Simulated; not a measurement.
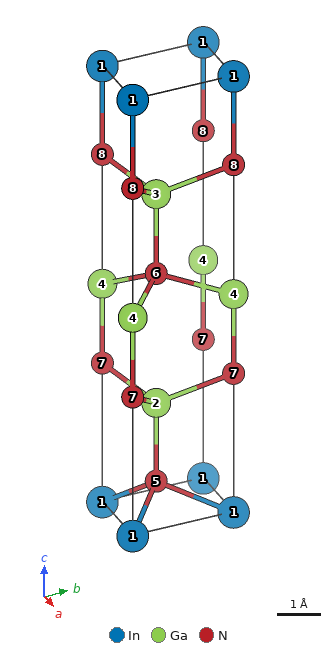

The starting point is crystalline InGa3N4 (set up in P3m1). A ball-and-stick model of the cell of the calculation, seen slightly off an axis.

Method: DFT PBEsol, scalar-relativistic, plane waves, PAW. (plane-wave cutoff 420 eV; k-point mesh 12 × 12 × 4; occupations gaussian; smearing width 0.02 eV; no spin polarisation)

Now this is done to it. The crystal is put under a hydrostatic pressure of 25 GPa. Cell and atoms are relaxed at that pressure.

Predict the response.

Answer. The drawn cell changes as follows: a = b 3.264 → 3.133 Å (−4.0 %), c 10.713 → 10.364 Å (−3.3 %); the volume changes by −10.9 %. The largest move relative to the cell is that of In1, 0.026 Å along −c. Largest moves by element: In 0.026 Å, N 0.018 Å, Ga 0.010 Å. Near-neighbour distances before and after: In–N 2.169 → 2.079 Å, Ga–N 1.982 → 1.903 Å, Ga–N 1.923 → 1.853 Å, Ga–N 1.949 → 1.879 Å. The space group stays P3m1 (No. 156). It costs 94.5 meV per atom. The pressure goes from 0.0 to 25.0 GPa. The gap on the k-mesh: 0.68 eV before, 1.04 eV after.

Drawn alike, the variant:

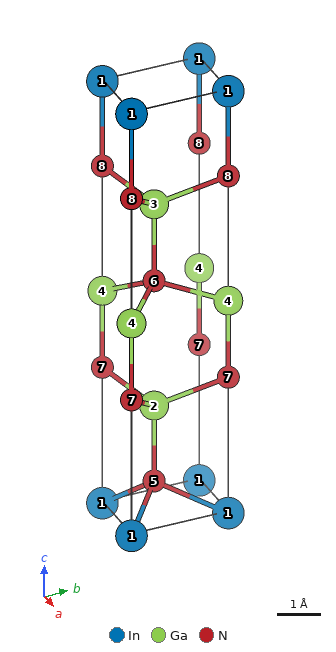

Time and hardware: of two of the runs behind this (inputs of 8 atoms), the shorter needed 28 s of wall time and the longer 57 s, on 2 to 4 threads of Arm Neoverse V1 or Intel Xeon 6975P-C (Granite Rapids). Among them: PBEsol cell relaxation, 57 s on 4 threads. The hosts were shared, and the program was a development build.
